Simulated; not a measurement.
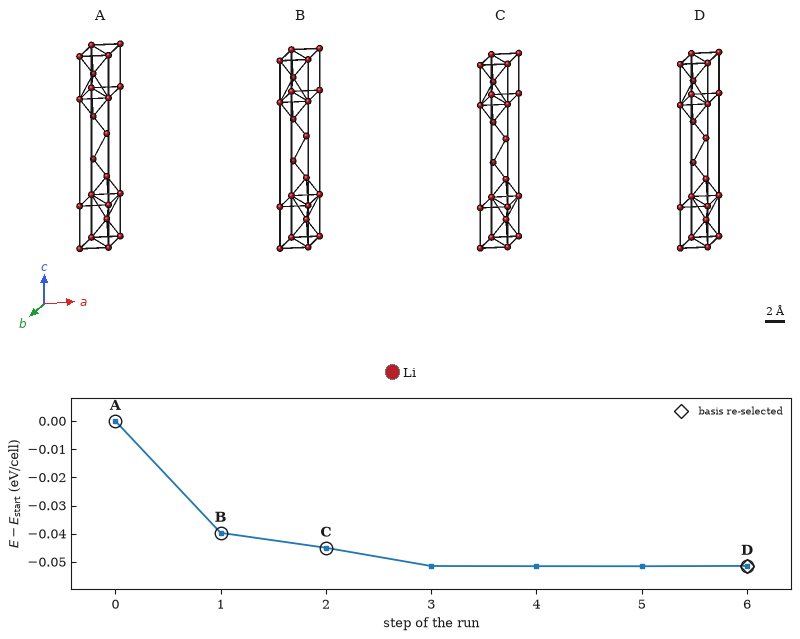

Frames of a relaxation of crystalline Li (set up in R-3m), marked on the history of the run. The picture is a ball-and-stick view of the conventional cell (3 times the calculation's cell), seen from a free direction. Lengths and directions refer to the drawn axes.

Computed with DFT PBE+D3(BJ), scalar-relativistic, plane waves, PAW. Settings: plane-wave cutoff 420 eV; k-point mesh 18 × 18 × 18; occupations gaussian; smearing width 0.1 eV; no spin polarisation; cell and atoms relaxed; force threshold 0.005 eV/Å; at most 80 steps.

> Describe the path.

The largest moves relative to the cell, 0.006 Å, are those of Li atoms. The volume changes by −13.3 %, with a = b 3.101 → 2.951 Å (−4.8 %), c 22.765 → 21.783 Å (−4.3 %). Some distances before and after: Li–Li 3.101 → 2.951 Å, Li–Li 3.091 → 2.961 Å. The space group stays R-3m (No. 166). The energy falls by 51.4 meV per cell of the calculation in 5 accepted moves (6 points after the start). Largest force component: 0.0094 eV/Å at the start, 0.00094 eV/Å at the end. Pressure: −1.76 GPa at the start and 0.00 GPa at the end. At 1 point the geometry stayed and the basis and grid were re-selected for the new cell (energy shift of 0.1 meV per cell of the calculation at most each time). Cost: 2.1 min on 1 thread of Arm Neoverse V2, with other jobs on the host, peak memory 0.69 GiB. Energy changes below include the shifts from bases selected anew. From step 0 to 1: volume −7.3 %, energy −39.7 meV per cell of the calculation. From step 1 to 2: Li atoms move most (0.05 Å), volume −8.1 %, energy −5.3 meV per cell of the calculation. From step 2 to 6: Li atoms move most (0.05 Å), volume +1.7 %, energy −6.4 meV per cell of the calculation.

```csv
step,"E − E(0), meV/atom","largest force component, eV/Å","pressure, GPa","volume, Å³/atom",note
0,0.00,0.0094,-1.76,21.065,
1,-13.23,0.0033,-0.94,19.528,
2,-15.00,0.1266,0.29,17.955,
3,-17.16,0.0097,0.02,18.235,
4,-17.18,0.0009,0.01,18.246,
5,-17.19,0.0009,0.00,18.257,
6,-17.15,0.0009,0.00,18.257,"same geometry, new basis"
```
